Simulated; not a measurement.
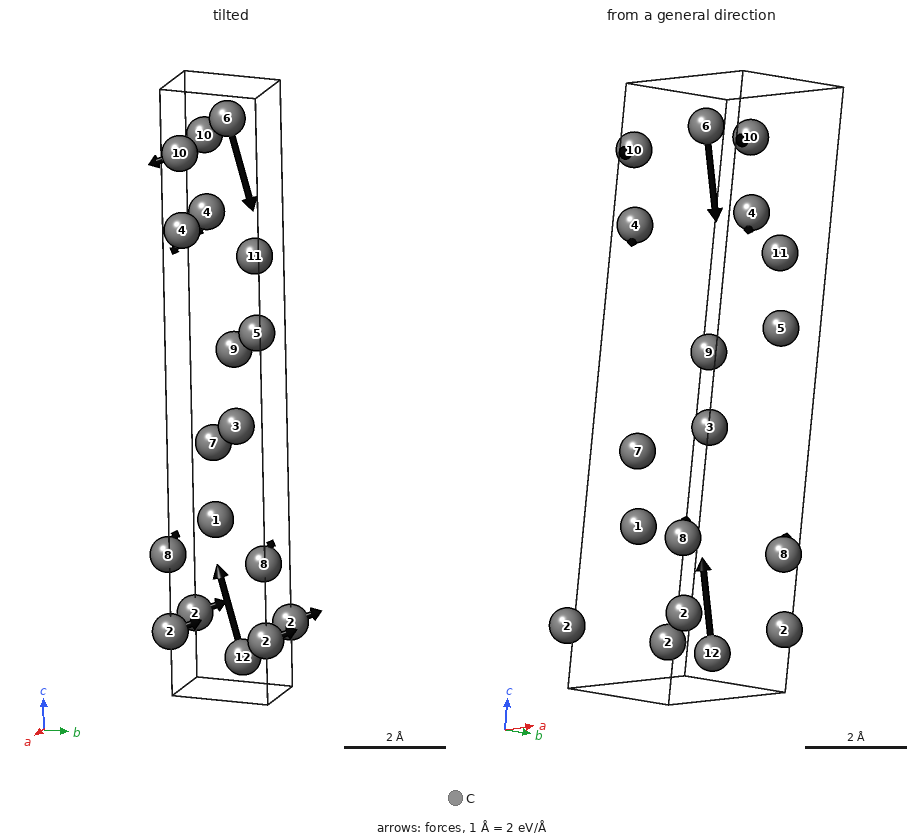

We look at a spheres-only model of the crystal slightly off an axis and from a general direction. Atoms at the boundary of the cell (the run's own, in a reduced setting) (the box) are drawn once for each face, edge or corner they touch. The arrows are the computed forces on the atoms.

System: C. Calculation details: DFT PBE, scalar-relativistic, plane waves, PAW; cutoff 420 eV, k-points about 0.29 Å⁻¹ apart, Gaussian smearing of 0.05 eV, no spin polarisation.

> Do the forces show a relaxed structure?

No. The atoms still feel forces of up to about 3.2 eV/Å, far above a usual threshold of 0.01 to 0.03 eV/Å.

> Which atom has the biggest force on it?

C6 and C12, about 3.2 eV/Å.

The model was built from a structure as deposited in the Crystallography Open Database. The cell was then strained or its atoms displaced on purpose. The program was used for an electronic-structure calculation on it.

Timing: a run of the PBE single point behind this (12 atoms in its input) took 1.8 s (wall time) on 2 threads of Intel Xeon 6975P-C (Granite Rapids), with a peak memory of 0.43 GiB. The host was shared, so the time is rough. The program was a development build.
